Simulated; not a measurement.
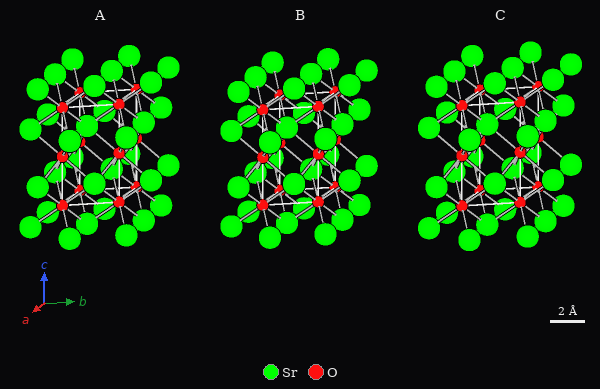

3 geometries from one relaxation of crystalline SrO (set up in P6_3/mmc), in shuffled order. A ball-and-stick model of the cell of the calculation, seen slightly off an axis.

Case: relaxed again under DFT LDA, scalar-relativistic, plane waves, PAW.

Method: DFT LDA, scalar-relativistic, plane waves, PAW. (plane-wave cutoff 420 eV; k-point mesh 9 × 9 × 4; occupations gaussian; smearing width 0.02 eV; no spin polarisation; cell and atoms relaxed; force threshold 0.005 eV/Å; at most 50 steps)

Q: Order the frames from highest to lowest energy.

A: C, B, A. They are steps 0, 1, 7, at +31.2 meV per atom, +19.0 meV per atom relative to the last. No atom moves by more than 0.005 Å relative to the cell. Cell: a = b 3.577 → 3.478 Å (−2.8 %), c 6.243 → 6.086 Å (−2.5 %). Volume −7.8 %. Among the contacts that change: Sr–Sr 3.577 → 3.478 Å, O–Sr 2.589 → 2.519 Å. The space group stays P6_3/mmc (No. 194). Over 4 accepted moves (7 points after the start) the energy falls by 31.2 meV per atom. All forces vanish by symmetry, so only the cell relaxes. The pressure goes from −6.85 to −0.02 GPa. The line search rejected the trial step at point 3 of the run, counted from 0. At 2 points the geometry stayed and the basis and grid were re-selected for the new cell (energy shift of 2.9 meV per atom at most each time). The run took 24 s on 1 thread of Arm Neoverse V1, on a shared host, peak memory 0.32 GiB.
